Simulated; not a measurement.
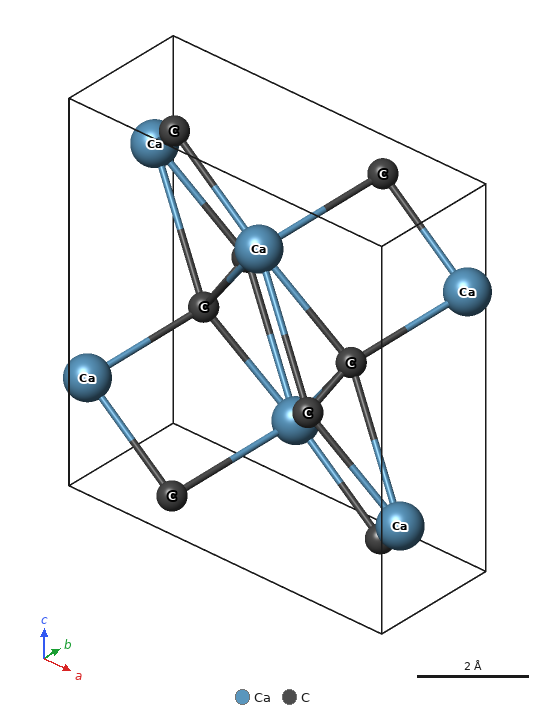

View slightly off an axis, drawn as a ball-and-stick model. One conventional unit cell is framed, with atoms on its boundary repeated.

CaC₂, space group C2/c (No. 15), a = 6.593 Å, b = 4.168 Å, c = 7.330 Å, α = 90.00°, β = 106.73°, γ = 90.00°. The structure comes from a structure listed in the Materials Project. Earlier steps of the study, as a rule a relaxation of our own, may have changed the cell and positions, so they can lie some per cent off the listed ones. The program was used for an electronic-structure calculation on it.

This one geometry was computed with an electronic-structure code (DFT, plane waves, PAW) at six levels of theory: r2SCAN0, dielectric-dependent PBE0 (fraction 1/eps_inf of PBE), r2SCAN, LDA, PBE0 and HSE06. It was relaxed beforehand with r2SCAN.

### Which level gives the highest pressure at this volume, and what does that say about its equilibrium volume?

Highest: dielectric-dependent PBE0 (fraction 1/eps_inf of PBE) (-0.2 GPa), r2SCAN (0.0 GPa), PBE0 (-0.2 GPa) and HSE06 (-0.1 GPa), which points to the largest equilibrium volume. Lowest, with the smallest volume: LDA (-4.0 GPa). Levels within 0.5 GPa of each other can't be told apart.

### How does the band gap change with the level of theory?

LDA: a gap of 1.81 eV, indirect; r2SCAN: a gap of 2.31 eV, indirect; HSE06: a gap of 3.28 eV, indirect; PBE0: a gap of 4.02 eV, indirect; dielectric-dependent PBE0 (fraction 1/eps_inf of PBE): a gap of 4.08 eV, indirect; r2SCAN0: a gap of 4.24 eV, indirect.

### Collect the results in a table.

| level | cutoff (eV) | k-mesh of the run's cell | gap (eV) | pressure (GPa) |
| --- | --- | --- | --- | --- |
| r2SCAN0 | 500 | 4×4×2 | 4.24 | -0.9 |
| dielectric-dependent PBE0 (fraction 1/eps_inf of PBE) | 420 | 4×4×2 | 4.08 | -0.2 |
| r2SCAN | 500 | 8×8×4 | 2.31 | 0.0 |
| LDA | 420 | 8×8×4 | 1.81 | -4.0 |
| PBE0 | 420 | 4×4×2 | 4.02 | -0.2 |
| HSE06 | 420 | 4×4×2 | 3.28 | -0.1 |

Gaps are taken on the k-mesh, the band path or extra points of each run.

Run times: 6 timed runs behind this (inputs of 6 atoms) took 3 to 54 s of wall time each (median 35 s), on 4 threads of Arm Neoverse V1. For example: LDA single point, 3 s; r2SCAN single point, 8.8 s; PBE0 single point, 34 s; HSE06 single point, 35 s; r2SCAN0 single point, 52 s. Launch command: `dft run input.yaml --threads 4 --pin off --max-ram 5529MiB --backend cpu --events-out ev --progress --plain --runs-dir out`. The times give a sense of scale, and aren't a controlled comparison. The hosts were shared, so the times are rough. The program was a development build.
